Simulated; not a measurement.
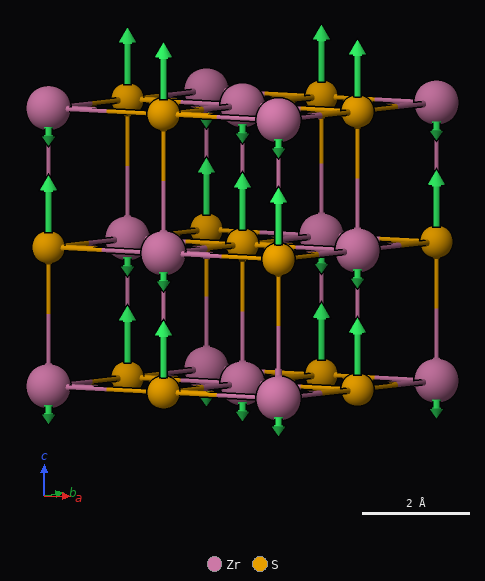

The lowest optical mode of crystalline ZrS, space group Fm-3m (No. 225), at the zone centre. Displacements are drawn as green arrows; their common scale and sign are arbitrary. The picture is a ball-and-stick view of the conventional cell (4 times the calculation's cell), seen from a free direction. Lengths and directions refer to the drawn axes.

Level of theory: DFT PBE, scalar-relativistic, plane waves, PAW. Settings: plane-wave cutoff 420 eV; k-point mesh 14 × 14 × 14; occupations fermi dirac; smearing width 0.15 eV; no spin polarisation.

The frequencies depend somewhat on the k-mesh and the smearing.

### Is the structure stable against all modes at this point?

Yes: this softest mode has a real frequency, and so have all others here. That speaks for this wave vector alone: the rest of the zone wasn't checked in this run. This is the T₁u mode (triply degenerate; one member of the set is drawn) at 7.14 THz, the only optical level, infrared-active by symmetry. The S sublattice moves against the Zr sublattice, along c; it stretches the shortest S–Zr bonds (2.62 Å); the kinetic energy is shared as S 74 %, Zr 26 %. The crystal is a metal, so free carriers screen the infrared response.

Cost: a run of the PBE phonon calculation behind this needed 28 s of wall time on one thread of Intel Xeon Platinum 8488C (Sapphire Rapids), with a peak memory of 0.74 GiB. Launch command: `dft run input.yaml --threads 1 --pin off --max-ram 3072MiB --backend cpu --events-out ev --progress --plain --runs-dir out`. The host was shared, and the program was a development build.
